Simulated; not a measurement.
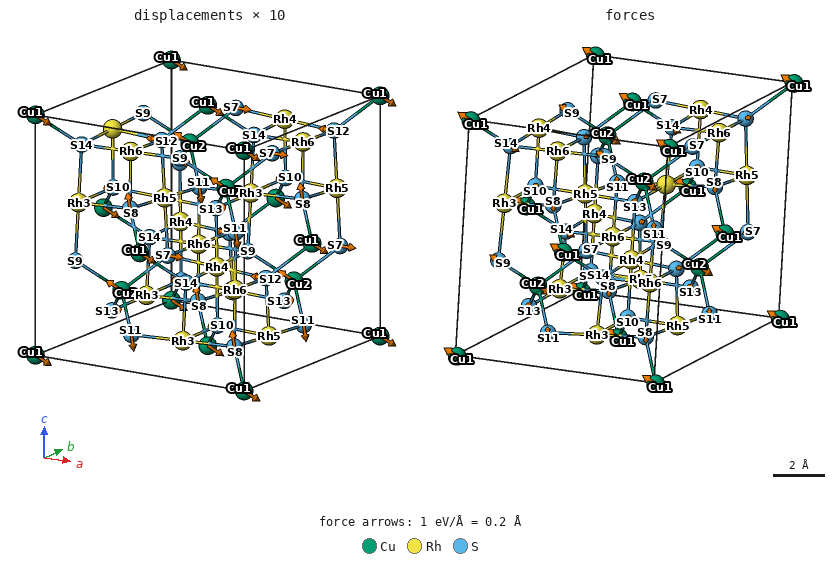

Left: crystalline CuRh₂S₄ (set up in Fd-3m) in its unrelaxed database cell, with orange arrows for the displacements applied to it (without the part that the change of the cell carries along). Right: the displaced structure with the computed forces. Besides, the cell is strained by −10.2 % along [1 1 −1] and +1.8 % across it (volume −7.1 %). A ball-and-stick model of the conventional cell (4 times the calculation's cell), seen from a free direction. Lengths and directions refer to the drawn axes.

Theory: DFT PBE, scalar-relativistic, plane waves, PAW. (plane-wave cutoff 420 eV; k-point mesh 6 × 6 × 6; occupations gaussian; smearing width 0.1 eV; no spin polarisation)

### Describe the distortion and the response.

Atoms are displaced by up to 0.08 Å (root mean square over those that move 0.07 Å) relative to the cell: Cu2 0.08 Å along [−1 −1 1], S7 0.07 Å roughly along [3 1 0]. No relaxation follows. Energy change: +133 meV per atom. The pressure goes from −1.3 to 12.9 GPa. The principal stresses (compression positive) are 24.1 GPa along [1 1 −1] and 7.3 GPa across it. The largest forces, 3.4 eV/Å, act on Cu1 and Cu2; on Cu1 it points along [−1 −1 1]. The forces mostly point back along the displacements (cosine −0.80). It is metallic before and after. Among the bonded contacts that change: Cu–S 2.295 → 1.970 to 2.379 Å, Rh–S 2.387 → 2.268 to 2.355 Å. The space group (tolerance 0.01 Å) goes from Fd-3m (No. 227) to R-3 (No. 148).

Time and hardware: of two timed runs behind this (PBE single point; inputs of 14 atoms), the shorter took 20 s of wall time and the longer 32 s, on 2 threads of Intel Xeon Platinum 8259CL (Skylake/Cascade Lake). Launch command: `dft run input.yaml --threads 2 --pin off --max-ram 3584MiB --backend cpu --events-out ev --progress --plain --runs-dir out`. The hosts were shared with other jobs. The program was a development build.
